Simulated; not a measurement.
System: HgTe, space group Fm-3m (No. 225).

Starting cell:
```yaml
crystal:
  lattice:
    - [0.00000, 3.00315, 3.00315]
    - [3.00315, 0.00000, 3.00315]
    - [3.00315, 3.00315, 0.00000]
  atoms:
    - { symbol: Hg, position: [0.00000, 0.00000, 0.00000] }
    - { symbol: Te, position: [0.50000, 0.50000, 0.50000] }
```

Computed with an electronic-structure code: all atoms of one element of a crystal moved along a line, all else fixed, by plane-wave density functional theory with PAW datasets, free energies less that of the undisturbed cell; scalar-relativistic. Level: PBEsol, no spin polarisation.

- wave cutoff: 420 eV
- k mesh: 18×18×18
- occupations: Gaussian
- smearing width: 0.15 eV
- k shift: (0, 0, 0) (mesh steps)
- start: relaxed
- moved element: Te
- direction: (0.5774, 0.5774, 0.5774) (Cartesian unit vector)

What does the calculation give for the energy change against displacement? The displacement takes the values −0.300, −0.150, 0.000, 0.225 Å.

The energy rises on both sides of the starting structure, which is therefore the lowest of these points. The energy change is 0.1000 eV/cell at displacement −0.300 Å and 0.0576 eV/cell at 0.225 Å; the lowest computed point is at displacement 0.000 Å (0.0000 eV/cell), and no other minimum shows.

| displacement (Å) | energy change (eV/cell) |
| --- | --- |
| −0.300 | 0.1000 |
| −0.150 | 0.0261 |
| 0.000 | 0.0000 |
| 0.225 | 0.0576 |

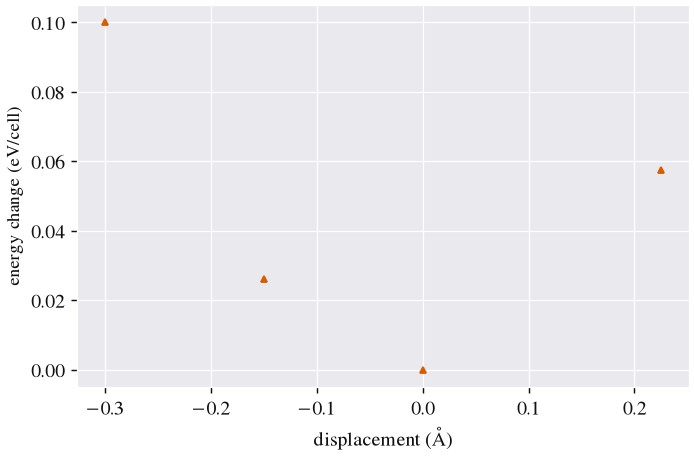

Time and hardware: 4 of the runs behind this (PBEsol single point; inputs of 2 atoms) took 7.2 to 47 s of wall time each, on one thread of Intel Xeon Platinum 8375C (Ice Lake). Launch command: `dft run input.yaml --threads 1 --pin off --max-ram 2560MiB --backend cpu --events-out ev --progress --plain --runs-dir out`. The hosts were shared, so the times are rough. The program was a development build.
